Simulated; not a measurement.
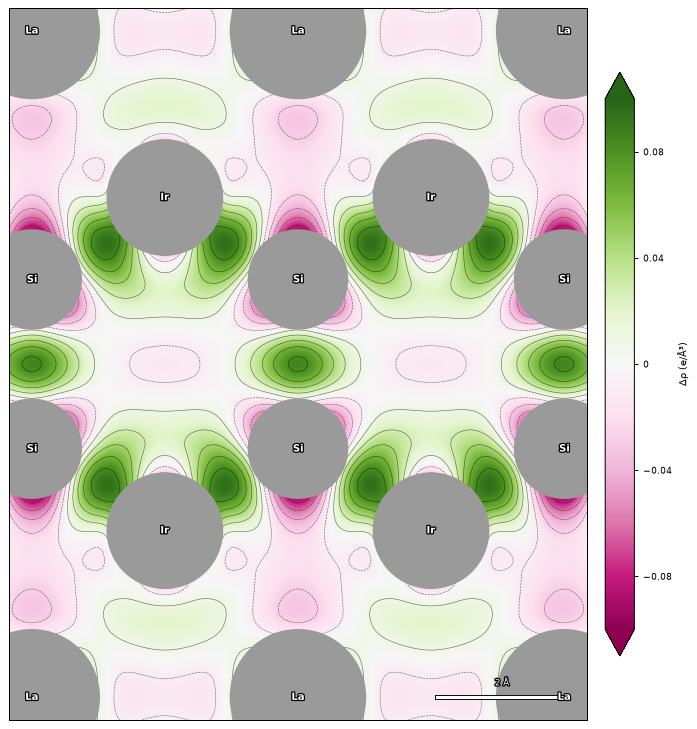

*LaSi2Ir2. Density of the crystal less the sum of free-atom densities: a map on the (010) plane of the conventional cell, with grey discs over the atomic cores. Cores are masked to 1.0 Å (La), 0.8 Å (Si) and 0.9 Å (Ir).*

Space group I4/mmm; the calculation finds a residual pressure of about 6 GPa at this fixed cell.

Method: DFT PBE, scalar-relativistic, plane waves, PAW.

In a PAW calculation such maps are meaningful between the atoms, not at the nuclei.

```
La Si Ir
1.0
     4.09400    0.00000    0.00000
     0.00000    4.09400    0.00000
     0.00000    0.00000   10.24800
La Si Ir
2 4 4
Direct
  0.00000 0.00000 0.00000
  0.50000 0.50000 0.50000
  0.00000 0.00000 0.37300
  0.50000 0.50000 0.87300
  0.50000 0.50000 0.12700
  0.00000 0.00000 0.62700
  0.00000 0.50000 0.25000
  0.50000 0.00000 0.75000
  0.50000 0.00000 0.25000
  0.00000 0.50000 0.75000
```

> Where does charge go when the atoms form this crystal?

Ir–Si (2.40 Å): Δρ is +0.09 e/Å³ at the midpoint, where it peaks: bond charge of a polar bond. Si–Si (2.60 Å): Δρ is +0.09 e/Å³ at the midpoint, where it peaks: a build-up of bond charge. Ir–Ir (2.89 Å): Δρ is +0.03 e/Å³ at the midpoint (this contact isn't in the plane drawn). La–Si (3.17 Å): Δρ is −0.013 e/Å³ at the midpoint, so little or no bond charge builds up halfway (this contact isn't in the plane drawn). Over the whole cell, outside the masked cores, the largest gain, 0.09 e/Å³, lies 1.1 Å from an iridium nucleus and 1.3 Å from a silicon one, and the largest loss lies at the edge of the masked core of Ir. The rearranged charge, half the integral of |Δρ|, is about 0.19 e an atom. Bader charges: La +1.47, Si +0.64 and Ir −1.38 e. Among metals such charges hang on how the charge between the atoms is shared out.

> Metal or insulator at this level?

It is metallic at this level of theory.

The run behind this (5 atoms in its input) took 89 s of wall time on one thread of Arm Neoverse N1, with a peak memory of 0.44 GiB. The command was `dft run input.yaml --threads 1 --pin off --max-ram 3072MiB --backend cpu --events-out ev --progress --plain --runs-dir out`. The host was shared with other jobs. The program was a development build.
